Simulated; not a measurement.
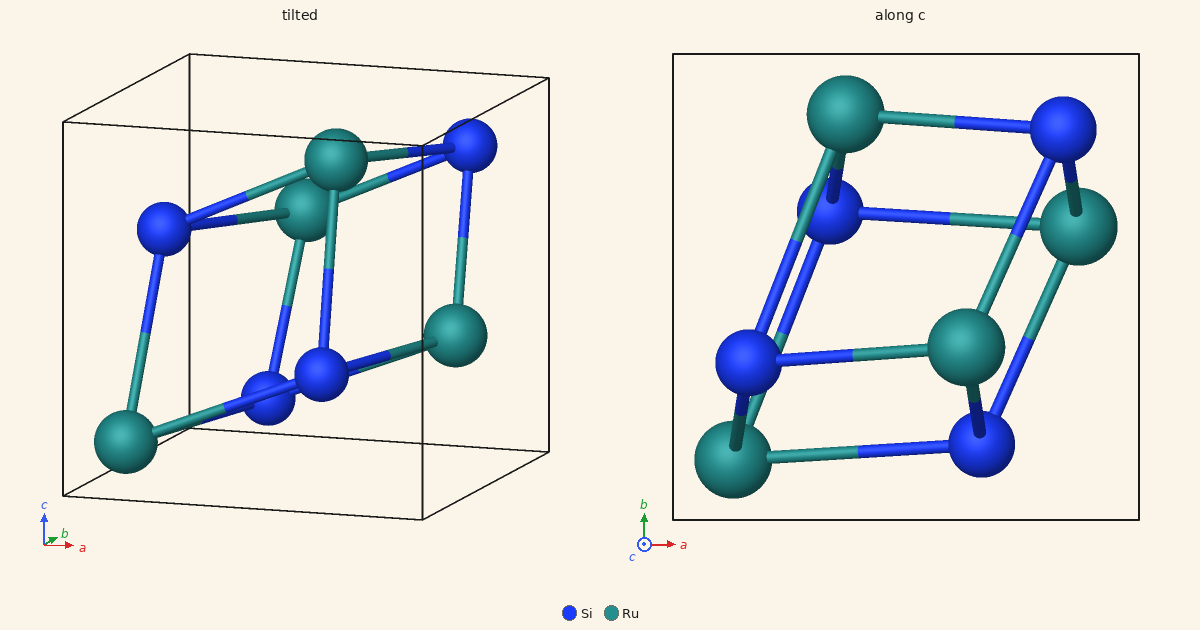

Shown here is a ball-and-stick view of the crystal, taken slightly off an axis and along the c axis. The wireframe shows the conventional unit cell.

SiRu, space group P2_13 (No. 198), a = 4.705 Å, b = 4.705 Å, c = 4.705 Å, α = 90.00°, β = 90.00°, γ = 90.00°. Source of the structure: a structure listed in the Materials Project. Earlier steps of the study may have refined or changed the cell and positions. It was run through an electronic-structure code as a DFT input.

This one geometry was computed with an electronic-structure code (DFT, plane waves, PAW) at six levels of theory: dielectric-dependent PBE0 (fraction 1/eps_inf of PBE), r2SCAN0, r2SCAN, LDA, HSE06 and PBE. It was relaxed beforehand with r2SCAN.

### Which level gives the highest pressure at this volume, and what does that say about its equilibrium volume?

Highest: PBE (4.9 GPa), which points to the largest equilibrium volume. Lowest, with the smallest volume: r2SCAN0 (-7.2 GPa). Levels within 0.5 GPa of each other can't be told apart.

### How does the band gap change with the level of theory?

LDA: a gap of 0.21 eV, indirect; PBE: a gap of 0.24 eV, indirect; r2SCAN: a gap of 0.29 eV, indirect; dielectric-dependent PBE0 (fraction 1/eps_inf of PBE): a gap of 0.31 eV, indirect; HSE06: a gap of 0.75 eV, indirect; r2SCAN0: a gap of 1.50 eV, indirect.

### Collect the results in a table.

| level | cutoff (eV) | k-mesh of the run's cell | gap (eV) | pressure (GPa) |
| --- | --- | --- | --- | --- |
| dielectric-dependent PBE0 (fraction 1/eps_inf of PBE) | 420 | 4×4×4 | 0.31 | 4.1 |
| r2SCAN0 | 500 | 4×4×4 | 1.50 | -7.2 |
| r2SCAN | 500 | 6×6×6 | 0.29 | 0.0 |
| LDA | 420 | 6×6×6 | 0.21 | -6.3 |
| HSE06 | 420 | 4×4×4 | 0.75 | -3.9 |
| PBE | 420 | 6×6×6 | 0.24 | 4.9 |

Gaps are taken on the k-mesh, the band path or extra points of each run.

Time and hardware: 6 timed runs behind this (inputs of 8 atoms) took 5.8 to 70 s of wall time each (median 28 s), on 2 threads of AMD EPYC 7R13 (Zen 3), plus one NVIDIA H100 GPU for 3 of the runs. Of these: LDA single point, 5.8 s on 2 threads; PBE band structure, 11 s on 2 threads; r2SCAN single point, 11 s on 2 threads; HSE06 single point, 44 s on one NVIDIA H100 GPU, with 2 threads; r2SCAN0 single point, 54 s on one NVIDIA H100 GPU, with 2 threads. Each time covers all that its run computed. The hosts were shared, and the program was a development build.
